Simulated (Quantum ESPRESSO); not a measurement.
## I: 7 runs along one coordinate

System: I (I4/mmm, 1 atom in the cell).
Method: Kohn-Sham DFT of a periodic cell, PBE, SSSP 1.3 efficiency PBE, no spin polarisation (Quantum ESPRESSO 7.5).

The 7 runs differ only in the geometry, by an even scaling of the cell at fixed fractional positions. The structure derives from a Materials Project entry.

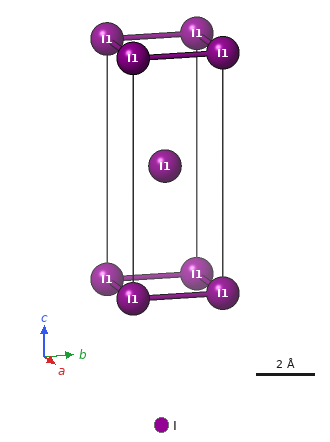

Figure 1. The structure of run 4 (ball-and-stick view of the cell 2 times as large as that of the calculation, set on its symmetry axes, seen slightly off an axis; atoms are numbered from 1 in the order of the input).

### Input of run 4
```
&CONTROL
  calculation = 'scf'
  prefix = 'pwscf'
  outdir = './tmp'
  pseudo_dir = './pseudo'
  tprnfor = .true.
  tstress = .true.
  disk_io = 'nowf'
/
&SYSTEM
  ibrav = 0
  nat = 1
  ntyp = 1
  ecutwfc = 55
  ecutrho = 440
  nbnd = 9
  occupations = 'smearing'
  smearing = 'fd'
  degauss = 0.00367493
/
&ELECTRONS
  conv_thr = 2d-10
  electron_maxstep = 120
  mixing_beta = 0.5
/
ATOMIC_SPECIES
I    126.9045 I.pbe-n-kjpaw_psl.0.2.UPF
CELL_PARAMETERS angstrom
  -1.6174560000    1.6174560000    4.2648080000
   1.6174560000   -1.6174560000    4.2648080000
   1.6174560000    1.6174560000   -4.2648080000
ATOMIC_POSITIONS crystal
I      0.0000000000    0.0000000000    0.0000000000
K_POINTS automatic
11 11 11 0 0 0
```

Command:
```bash
OMP_NUM_THREADS=1 pw.x -in pw.in > pw.out
```

Lattice vectors (Å) and fractional positions of run 4:
```
  -1.617456    1.617456    4.264808
   1.617456   -1.617456    4.264808
   1.617456    1.617456   -4.264808
I   0.000000  0.000000  0.000000
```

Run 3 differs from it as follows:
```diff
-  -1.6174560000    1.6174560000    4.2648080000
-   1.6174560000   -1.6174560000    4.2648080000
-   1.6174560000    1.6174560000   -4.2648080000
+  -1.6066002635    1.6066002635    4.2361842651
+   1.6066002635   -1.6066002635    4.2361842651
+   1.6066002635    1.6066002635   -4.2361842651
```

### Results, with one run withheld

```csv
run,volume per atom (Å³),"free energy per atom, from the lowest run given (meV)",pressure (GPa)
1,41.952,13.13,1.64
2,42.845,5.63,1.02
3,43.737,?,?
4,44.630,0.00,−0.01
5,45.522,1.16,−0.44
6,46.415,4.55,−0.81
7,47.308,9.90,−1.14
```

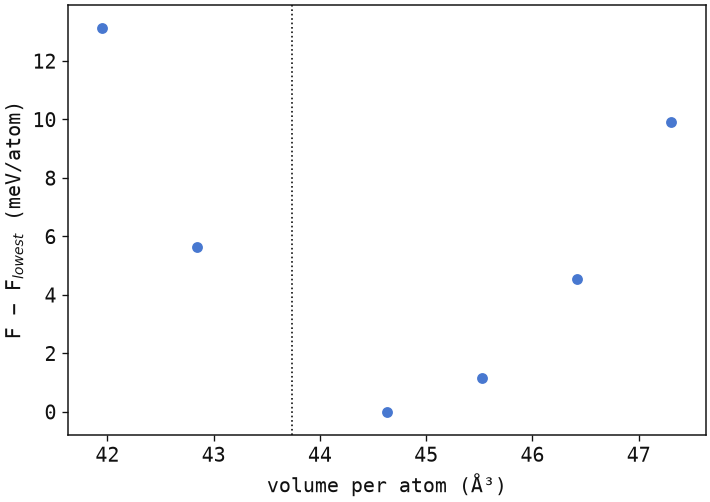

Figure 2. Free energy per atom of the runs given; the dotted line marks run 3.

What should run 3 give?

A cubic polynomial in V^(−2/3) (the Birch–Murnaghan form), fitted to the 6 runs given, misses them by at most 0.01 meV per atom. With x = V^(−2/3) − 0.07938 Å⁻², it reads F = 0.010676 − 166.94 x + 1.122e+06 x² + 9.1729e+06 x³ (meV per atom). At run 3 it gives 1.38 meV per atom, and the run itself gives 1.38. The slope of the fit gives a pressure −dF/dV of 0.49 GPa there, and the run prints 0.47 GPa. The fit has its minimum at 44.650 Å³ per atom, where V d²F/dV² gives 22.6 GPa. Cell shape and fractional positions are held, so this is the stiffness under even scaling; the relaxed bulk modulus wasn't computed and can be far lower in a crystal of layers, chains or molecules like this one.

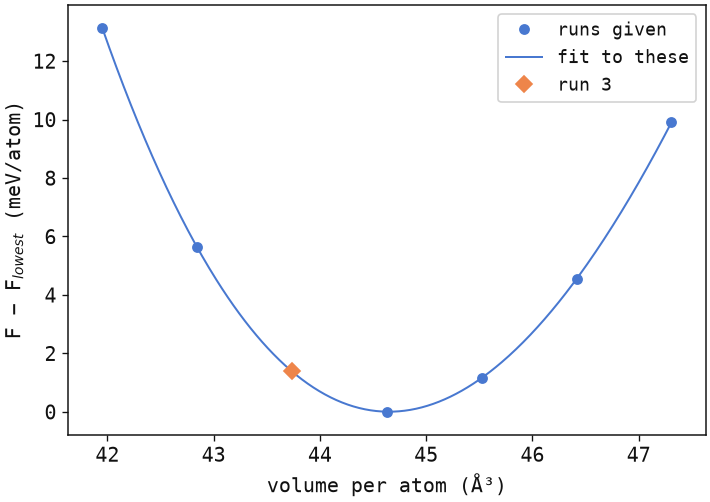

Figure 3. The fit and the withheld run.

### Some lines of the output (run 3)
```
[...]
     unit-cell volume          =     295.1529 (a.u.)^3
     number of k points=   126  Fermi-Dirac smearing, width (Ry)=  0.0037
     total energy              =    -378.90586970 Ry
     total energy              =    -378.90595215 Ry
     total energy              =    -378.90604760 Ry
     total energy              =    -378.90604927 Ry
     total energy              =    -378.90604941 Ry
     total energy              =    -378.90604942 Ry
     the Fermi energy is     3.2740 ev
!    total energy              =    -378.90604942 Ry
     The total energy is F=E-TS. E is the sum of the following terms:
     Computing stress (Cartesian axis) and pressure
          total   stress  (Ry/bohr**3)                   (kbar)     P=        4.75
```

Notes: The cell holds an odd number of electrons but the run has no spin polarisation.

Cost: 7 timed runs behind this (PBE single point) took 56 to 58 s of wall time each (median 57 s), on one thread of Arm Neoverse V1. The hosts were shared with other jobs.
